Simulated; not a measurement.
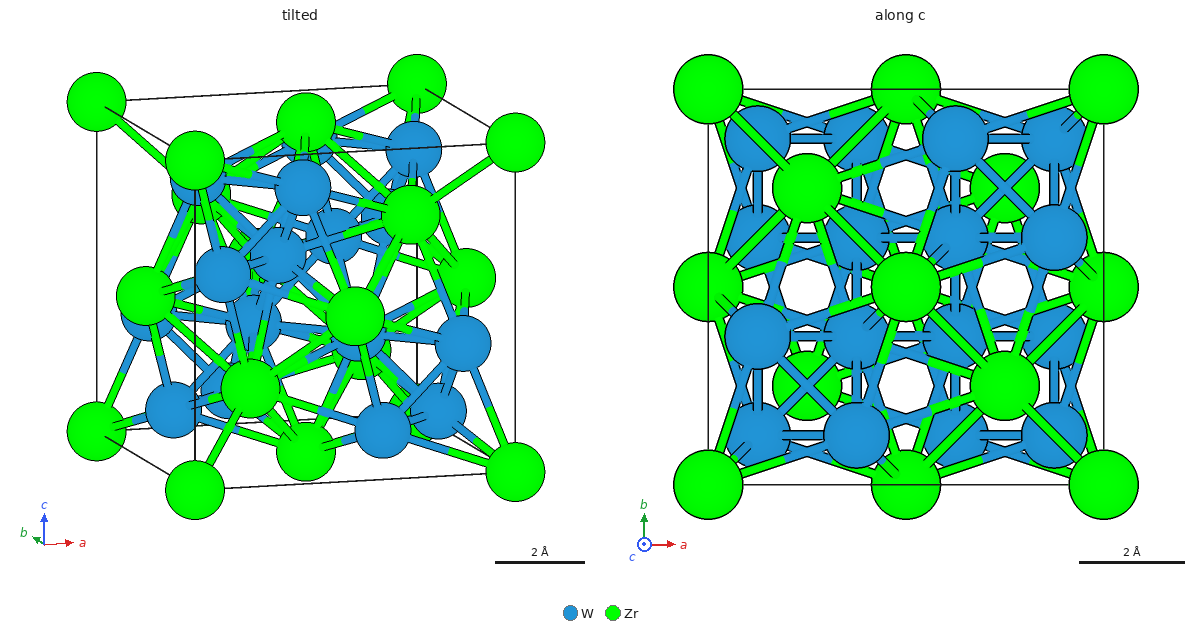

View slightly off an axis and along the c axis, drawn as a ball-and-stick model. Lines trace the edges of the conventional unit cell. Cell: a = 7.563 Å, b = 7.563 Å, c = 7.563 Å, α = 90.00°, β = 90.00°, γ = 90.00°.

Write a short crystallographic description.

Its composition is ZrW2. The lattice is face-centred cubic and the space group Fd-3m (No. 227). The arrangement is known as cubic Laves phase (C15, MgCu₂ type). Atoms per cell: 24 (8 Zr, 16 W). W bonds to six W and six Zr (about 2.7 Å to W, 3.1 Å to Zr). Zr is linked to twelve W and four Zr (about 3.1 Å to W, 3.3 Å to Zr). The bonds build a three-dimensional framework.

The picture shows a structure as deposited in the Crystallography Open Database, scaled to 98.0 % of the listed volume; the geometry isn't optimised. An electronic-structure calculation with the program was run on it.

At this level of theory the cell isn't at rest (compressed, at 8 GPa), so its distances can differ from those at equilibrium, the more so the softer the solid.

The run behind this (6 atoms in its input) took 50 s of wall time on one thread (processor not recorded). The program was a development build.
